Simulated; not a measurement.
# Cu: a failed or faulty run and its cure

System: Cu (P6₃/mmc, 2 atoms in the cell).
Method of run 1: DFT, PBEsol, plane waves, PAW.

The structure derives from a Materials Project entry. Text and figures count atoms from 1; the logs count them from 0 in places.

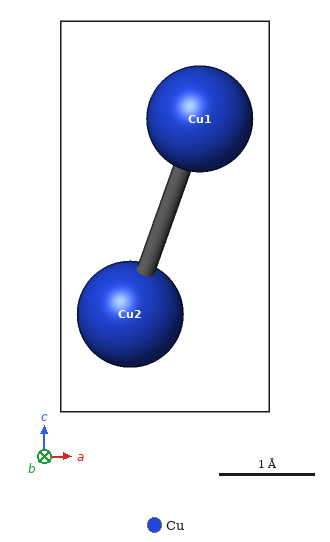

Figure 1. The structure as given in the input (ball-and-stick view of the cell of the calculation, along the b axis; atoms are numbered from 1 in the order of the input). An atom can appear more than once, as a periodic image.

## The input, run 1
```yaml
crystal:
  lattice:
    - [2.5340966698, 0.0, 0.0]
    - [-1.2670483349, 2.1945920917, 0.0]
    - [0.0, 0.0, 4.112571]
  atoms:
    - { symbol: Cu, position: [0.6666666667, 0.3333333333, 0.75] }
    - { symbol: Cu, position: [0.3333333333, 0.6666666667, 0.25] }
hamiltonian:
  xc: pbesol
  pseudopotentials: { kind: paw }
kpoints:
  mp_grid: { grid: [12, 12, 7] }
scf:
  occupations: { method: fermi_dirac, width: 0.05 }
  NELM: 400
  max_iter: 80
output:
  forces: true
  stress: true
  eigenvalues: true
relax:
  f_tol: 0.01
  max_steps: 40
  cell: { stress_tol: 0.05 }
```

Launched with:
```bash
dft run input.yaml --threads 2 --pin off --max-ram 5632MiB --backend cpu --events-out ev --progress --plain --runs-dir out
```

Hardware: 2 threads of AMD EPYC (Zen 5), 16 GiB of memory available, shared host.

## Output (run 1)
```
Error: YAML parse error: error: line 16 column 3: unknown field `NELM`, expected one of max_iter, algorithm, n_extra_bands, self_checks, convergence, lower_state_search, omitted_lower_state_checks, lower_solution_reach, mixing, occupations, eigensolver, initial_density, exx
  --> <input>:16:3
   |
14 | scf:
15 |   occupations: { method: fermi_dirac, width: 0.05 }
16 |   NELM: 400
   |   ^ unknown field `NELM`, expected one of max_iter, algorithm, n_extra_bands, self_checks, convergence, lower_state_search, omitted_lower_state_checks, lower_solution_reach, mixing, occupations, eigensolver, initial_density, exx
17 |   max_iter: 80
18 | output:
   |
```

### What should be changed in this input?

A setting was made wrong on purpose: a keyword of another program (`scf.NELM`). The program refused the input: “YAML parse error: error: line 16 column 3: unknown field `NELM`, expected one of max_iter, algorithm, n_extra_bands, self_checks, convergence, lower_state_search, omitted_lower_state_checks, lower_solution_reach, mixing, occupations, eigensolver, initial_density, exx --> <input>:16:3 | 14 | scf: 15 | occupations: { …”

A run of the same system that converges differs from this input as follows (lines with − go, lines with + come):
```diff
-  NELM: 400
-  max_iter: 80
```

## Output, shortened to warnings, some set-up lines, iterations and results (run 2)
```
Basis set: ecut = 420 eV, 451 PW (Γ), exchange–correlation on 36×36×60 points (8 copies of the dense FFT grid, shifted against one another)
Symmetry: 24 space group operations
k-points: 76 of 1008
Initial density: superposition of atomic densities (neutral atoms: chi_scale 0, normalization atom), corrected by the library's trained network
[...]
SCF iter   1: F=—  HF=-13177.526655 eV  |F-HF|=—  |Δ(HF+E_count)|=         —  Δρ=2.15e-2  dr2=5.49e-2  ethr=1.77e-3  ⟨swp⟩=5.5  Hψ=6592  notcnv=0
SCF iter   2: F=—  HF=-13177.515108 eV  |F-HF|=—  |Δ(HF+E_count)|=   1.15e-2  Δρ=5.38e-3  dr2=3.78e-3  ethr=1.44e-4  ⟨swp⟩=2.5  Hψ=3228  notcnv=0  defer=7
SCF iter   3: F=—  HF=-13177.514387 eV  |F-HF|=—  |Δ(HF+E_count)|=   7.21e-4  Δρ=1.40e-3  dr2=2.51e-4  ethr=9.94e-6  ⟨swp⟩=1.1  Hψ=1745  notcnv=0  defer=7
SCF iter   4: F=—  HF=-13177.514301 eV  |F-HF|=—  |Δ(HF+E_count)|=   8.55e-5  Δρ=8.55e-5  dr2=6.46e-7  ethr=6.61e-7  ⟨swp⟩=2.3  Hψ=2514  notcnv=0  defer=7
SCF iter   5: F=—  HF=-13177.514298 eV  |F-HF|=—  |Δ(HF+E_count)|=   2.95e-6  Δρ=8.97e-6  dr2=3.34e-9  ethr=1.70e-9  ⟨swp⟩=2.0  Hψ=2676  notcnv=0  defer=7
[... 32 lines ...]
SCF iter   6: F=-13177.515252 eV  HF=-13177.515252 eV  |F-HF|=0.00e0  |Δ(HF+E_count)|=    0.00e0  Δρ=3.50e-9  dr2=8.63e-16  ethr=1.00e-12  ⟨swp⟩=1.0  Hψ=1748  notcnv=0
SCF iter   7: F=-13177.515252 eV  HF=-13177.515252 eV  |F-HF|=1.82e-12  |Δ(HF+E_count)|=  1.82e-12  Δρ=1.23e-10  dr2=1.32e-18  ethr=1.00e-12  ⟨swp⟩=1.0  Hψ=1748  notcnv=0
SCF iter   8: F=-13177.515252 eV  HF=-13177.515252 eV  |F-HF|=1.82e-12  |Δ(HF+E_count)|=    0.00e0  Δρ=2.03e-11  dr2=3.69e-20  ethr=1.00e-12  ⟨swp⟩=1.5  Hψ=3963  notcnv=0
SCF 5 converged in 8 iterations: F = -13177.515252 eV  dr2 = 3.69e-20
relax step   5: F+E_penalty+E_count = -13177.51525191 eV  Δ(F+E_penalty+E_count) = +1.586e-4 eV  max|allowed force component| = 6.476e-17 eV/Å  Δτ_max = 0.0000 Å  P = +0.017 …
basis re-selected at this cell: Δ(F+E_penalty+E_count) = +1.586e-4 eV, ΔP = +0.009 GPa vs the last step (what re-selecting the basis moved, of the pressure what is left beyond the Pulay correction that the steps carried, after the strain that the cell walked since its last selection, with what the …
SCF converged after 8 iterations
Free energy (F): -13177.515252 eV
Harris-Foulkes:  -13177.515252 eV  (|F-HF|=1.82e-12)
Internal energy: -13177.507074 eV  (E = F + TS)
E sigma→0 (E₀):  -13177.511163 eV
Entropy (-TS):   -0.008178 eV (-4.089 meV/atom)
Fermi energy:    17.440650 eV
--- Per-component energies (eV) ---
  E_band       = -692.201619
  E_kinetic    = 601.264412
  E_local      = -7947.698980  (includes V_loc(G=0)·N_el)
  E_nonlocal   = 782.303662
  E_hartree    = 3500.382593
  E_xc         = -178.762818
  E_vxc        = -231.725652  (∫ρ·V_xc dr)
  E_paw        = -3251.738710  (= ΣΔE_a)
  E_vpaw       = -897.110750  (= ΣTr[D̂ρ^β])
  E_aug_tail   = 0.000502  (compensation charges beyond the density's cutoff)
  E_ewald      = -6683.670141
  E_core_change = 0.412404  (= ΣΔE_core)
  E_smearing   = -0.008178  (= −TS)
  E_closure    = -0.000000  (closes the sum)
  Σ components = -13177.515252   (vs F -13177.515252, Δ=0.00e0)
--- Forces (eV/Å), atoms counted from 1 ---
  atom   1  Cu     0.00000000     0.00000000    -0.00000000
  atom   2  Cu    -0.00000000    -0.00000000     0.00000000
  max |Σ_I F_I| component: 4.63e-18 eV/Å
--- Stress (GPa, compression-positive) ---
        0.005732      -0.000000       0.000000
       -0.000000       0.005732      -0.000000
        0.000000      -0.000000       0.038942
  P = ⅓ Tr σ = 0.0168 GPa (0.168 kbar)
--- Relaxed structure (4 steps of the walk, 4 accepted, 1 SCFs on fresh bases) ---
  F+E_penalty+E_count = -13177.51525191 eV   max|allowed force component| = 6.476e-17 eV/Å   (the final SCF, on the basis selected at the relaxed cell)
  cell:  # Å, volume = 22.6686 Å³
    - [2.5243584468322027, 1.0316161092437363e-33, -6.089400644841499e-35]
    - [-1.2621792234161013, 2.1861585432145167, -2.0476650481811449e-19]
    - [2.732207731863018e-34, -3.837236052534383e-19, 4.107637456568303]
  atoms:
    - { symbol: Cu, position: [0.6666666666666666, 0.3333333333333333, 0.75] }
    - { symbol: Cu, position: [0.3333333333333333, 0.6666666666666666, 0.24999999999999997] }
```

## The two runs side by side

```tsv
quantity	run 1	run 2
outcome	refused	converged
free energy per atom (eV)	–	−6588.7576
gap on the mesh (eV)	–	0.00
pressure (GPa)	–	0.02
volume per atom (Å³)	–	11.33
largest force (eV/Å)	–	0.000
SCF iterations	–	32
irreducible k-points	–	76
```
